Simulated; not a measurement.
Start from this file.

```
CELL_PARAMETERS angstrom
3.08313 -3.07750 -0.00567
3.01661 3.01098 -0.01971
-0.01773 -0.00981 4.12771
ATOMIC_POSITIONS crystal
Co 0.99828 0.49868 0.00076
O 0.50370 0.00011 0.49874
O 0.99667 0.50029 0.49867
Co 0.49828 0.49868 0.50076
Co 0.00172 0.00132 0.49924
Co 0.50172 0.00132 0.99924
O 0.00370 0.00011 0.99874
O 0.49667 0.50029 0.99867
```

Question: What would you see if this were drawn?

Answer: Its composition is CoO. The structure is triclinic, space group P1. It is a distorted form of a face-centred cubic structure, space group Fm-3m (No. 225) within 0.45 Å: rock salt (NaCl type). The cell holds 8 atoms (4 Co, 4 O), Z = 4. Co is coordinated by six O in a distorted octahedral arrangement at 2.06 to 2.19 Å. The O atoms are each bonded to six Co in a distorted octahedral arrangement at 2.06 to 2.19 Å. The bonds build a three-dimensional framework.

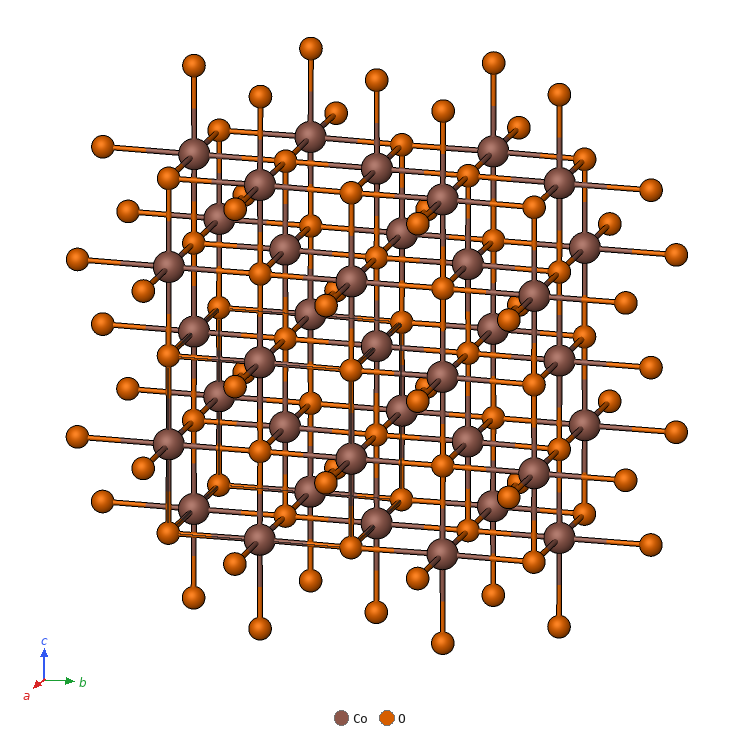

An orthographic ball-and-stick view of the structure, slightly off an axis. The drawn cell (a repeat of the simulation cell) (solid box) is repeated to 1×2×2 cells. Some atoms of the next cells are drawn as well.

It goes back to a structure as deposited in the Crystallography Open Database. The cell was then strained or its atoms displaced on purpose. It was set up as input for a calculation with the program.

The PBE single point behind this (4 atoms in its input) was stopped at its time limit after 3.8 min of wall time on 2 threads of Arm Neoverse V1, with a peak memory of 1.7 GiB. Command: `dft run input.yaml --threads 2 --pin off --max-ram 5120MiB --backend cpu --events-out ev --progress --plain --runs-dir out`. The host was shared with other jobs. The program was a development build.
